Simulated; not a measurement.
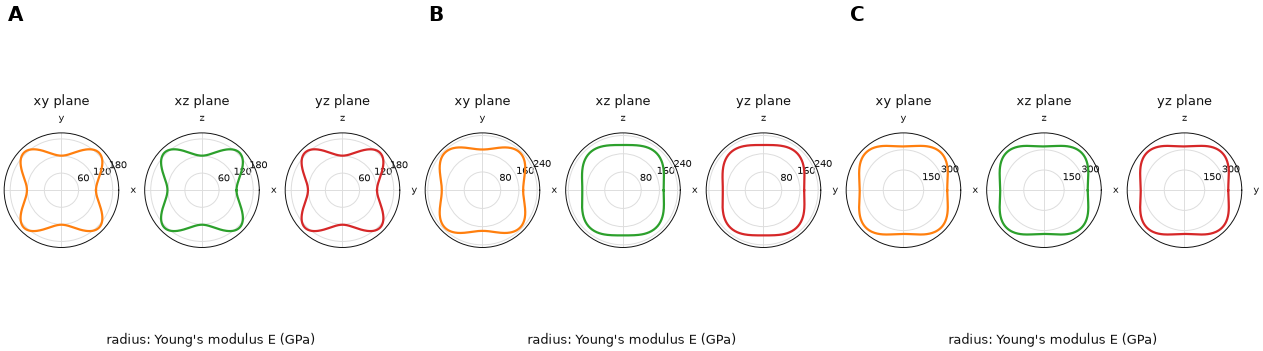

Each panel shows the Young's modulus as a function of direction in the xy, xz and yz planes for one of these solids: BP, F-43m (No. 216), 11.3 Å³/atom, ions relaxed; Si₇Ge, P-43m (No. 215), 20.0 Å³/atom, ions clamped; TiAl₂, I4_1/amd (No. 141), 15.1 Å³/atom, ions clamped.

Method: elastic stress-strain coefficients at zero temperature from small strains of the given cell, Voigt order xx yy zz yz xz xy, Cartesian axes of the cell vectors; plane waves with PAW datasets, Γ-centred k mesh. Level: LDA, no spin polarisation.

**Match the panels to the solids.**

A is Si₇Ge (E along x, y, z: 121, 121, 121 GPa); B is TiAl₂ (E along x, y, z: 179, 179, 198 GPa); C is BP (E along x, y, z: 325, 325, 325 GPa).

For BP, limits of the calculation: a crossing between the sampled k points may be missed.

For Si₇Ge, limits of the calculation: a crossing between the sampled k points may be missed.

For TiAl₂, limits of the calculation: metal sensitive to the k mesh.

Cost: 3 timed runs behind this (LDA elastic-constant; inputs of 2 to 12 atoms) took 7.3 s to 7 min of wall time each, on 4 threads of various AMD EPYC, Arm Neoverse and Intel Xeon processors. The hosts were shared, and the program was a development build.
